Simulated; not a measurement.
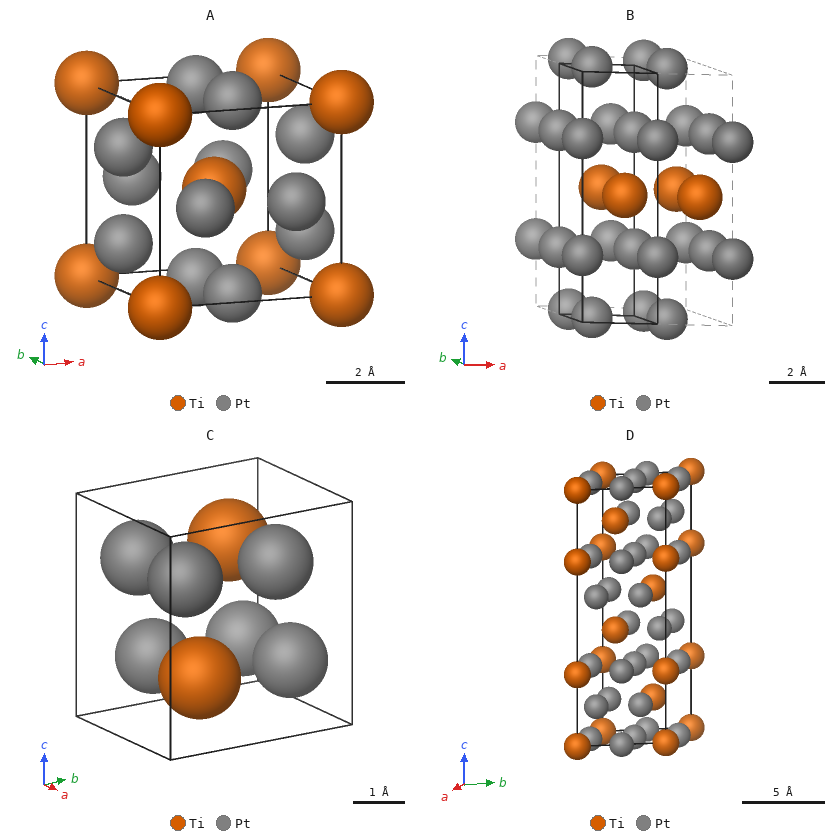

Four structures of TiPt$_{3}$, each relaxed to rest (conventional cells in solid outline, small ones repeated, each panel with its own scale). Method: DFT PBE, scalar-relativistic, plane waves, PAW, without spin polarisation.

Give the type and space group of each panel.

Answer. A: Cr₃Si (A15) type, Pm-3n; B: 4 atoms a cell on a primitive hexagonal lattice, P-6m2; C: 8 atoms a cell on a primitive hexagonal lattice, P6_3/mmc; D: 28 atoms a cell on a primitive hexagonal lattice, P-3m1.

Rank them by energy, lowest first.

Answer. D, then C (+13 meV/atom), A (+269 meV/atom) and B (+417 meV/atom), energies at zero smearing.

Collect the results in a table.

Answer.
| panel | structure | E − E(lowest) (meV/atom) | volume (Å³/atom) | gap (eV) |
| --- | --- | --- | --- | --- |
| D | P-3m1 | 0 | 15.4 | metal |
| C | P6_3/mmc | 13 | 15.4 | metal |
| A | Pm-3n | 269 | 16.1 | metal |
| B | P-6m2 | 417 | 15.7 | metal |

Some of these may be structure types tried for this composition rather than known phases, and the most stable form need not be among them. Gaps are taken on the k-mesh, the band path or extra points of each run.

Run times: 4 timed runs behind this (PBE cell relaxation; inputs of 4 to 28 atoms) took 84 s to 6.6 min of wall time each, on 1 to 8 threads of various Arm Neoverse and Intel Xeon processors. The hosts were shared, so the times are rough. The program was a development build.
